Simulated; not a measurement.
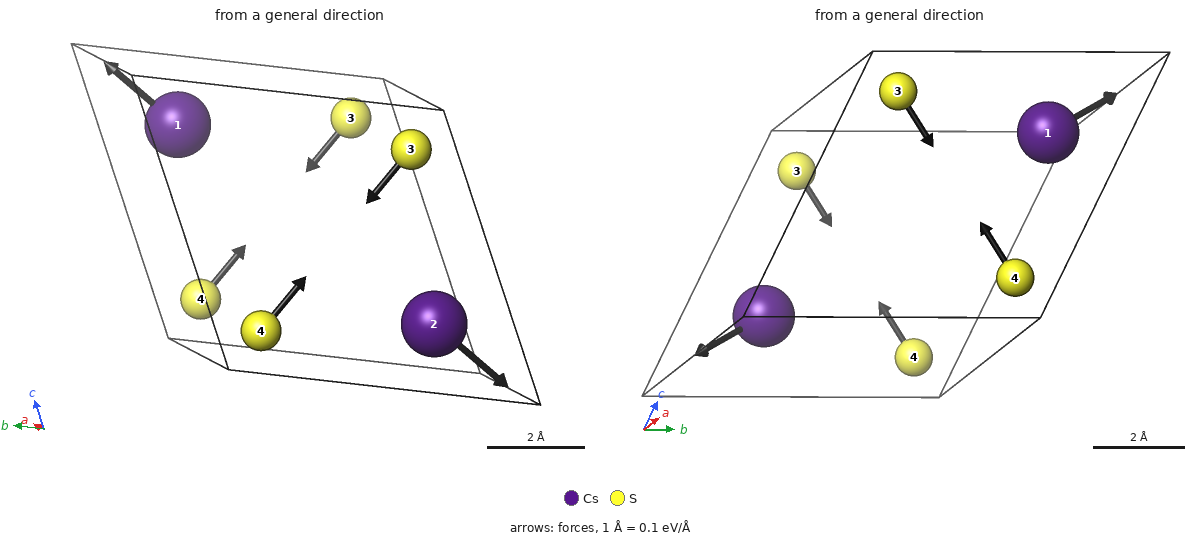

Spheres-only model, viewed from two general directions. Lines trace the edges of the cell (the run's own, in a reduced setting). The arrows are the computed forces on the atoms.

System: CsS. Level of theory and settings: DFT LDA, scalar-relativistic, plane waves, PAW, a 420 eV plane-wave basis, k-points about 0.25 Å⁻¹ apart, Gaussian smearing of 0.05 eV, no spin polarisation.

### Do the forces show a relaxed structure?

No. The atoms still feel forces of up to about 0.15 eV/Å, above a usual threshold of 0.01 to 0.03 eV/Å.

### Name the atom under the greatest force.

Cs1 and Cs2, about 0.15 eV/Å.

### What is the average force on each element?

Mean magnitudes: about Cs 0.15 eV/Å, S 0.11 eV/Å.

The structure was taken from a structure as deposited in the Crystallography Open Database. The cell was then strained or its atoms displaced on purpose. A calculation with the program used it as input.

The LDA single point behind this (4 atoms in its input) needed 6.4 s (wall time) on one thread (processor not recorded). The program was a development build.
